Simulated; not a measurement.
Take the following structure.

```
CELL_PARAMETERS angstrom
4.90283 0.00000 0.00000
0.00000 4.90283 0.00000
0.00000 0.00000 4.90283
ATOMIC_POSITIONS crystal
Y 0.00000 0.00000 0.00000
Y 0.00000 0.50000 0.50000
Y 0.50000 0.00000 0.50000
Y 0.50000 0.50000 0.00000
```

Question: Before looking at a picture, describe the arrangement of atoms.

Answer: The element is yttrium. Space group: Fm-3m (No. 225). Lattice: face-centred cubic. Among the common structure types it is face-centred cubic (Cu type). The cell holds four atoms. The neighbours of Y are twelve Y in a cuboctahedral arrangement at 3.47 Å. The bonds build a three-dimensional framework.

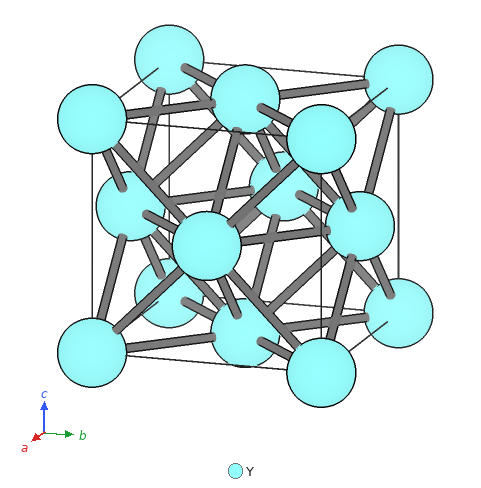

Ball-and-stick representation of a periodic structure, projected slightly off an axis. The outline marks the conventional unit cell. Colours: yttrium teal.

The cell started as a structure as deposited in the Crystallography Open Database. The cell was then strained or its atoms displaced on purpose. An electronic-structure calculation with the program was run on it.

The run behind this needed 5.6 s (wall time) on one thread of Arm Neoverse V2, with a peak memory of 0.23 GiB. The command was `dft run input.yaml --threads 1 --pin off --max-ram 3072MiB --backend cpu --events-out ev --progress --plain --runs-dir out`. The host was shared, so the time is rough. The program was a development build.
